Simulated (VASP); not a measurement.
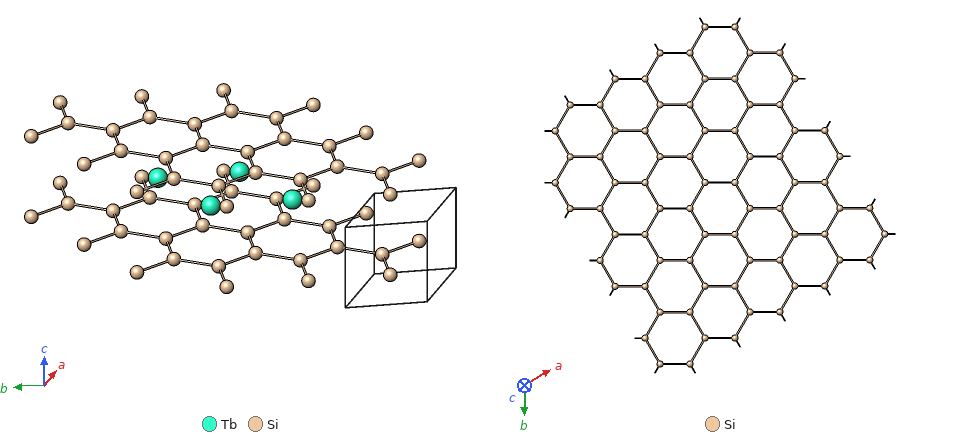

Left: the structure. Right: its underlying net. Nodes are coloured by element. One layer is drawn. Short stubs are edges that leave the cut-out.

The compound is TbSi₂ (space group P6/mmm, No. 191), taken as an entry of the Crystallography Open Database, as set up for an electronic-structure calculation.

Bonds are taken as Si–Si below 2.5 Å; Tb is left out of the net, as the electropositive filling of the structure. The graph is simplified in the usual way: terminal and isolated atoms are pruned, two-connected atoms become edges.

The result is a uninodal 3-connected, two-periodic (layers) net: Si is a 3-connected node. It is the hcb net, known from graphene. The layers lie parallel to (001).

```csv
node,links,point symbol,coordination sequence
Si,3,6³,3 6 9 12 15 18
```

Run time: the PBE single point behind this (3 atoms in its input) needed 4 min of wall time on one MPI rank of AMD EPYC 9R45 (Zen 5). Launch command: `mpirun -np 1 vasp_std > vasp.out`. The host was shared with other jobs.
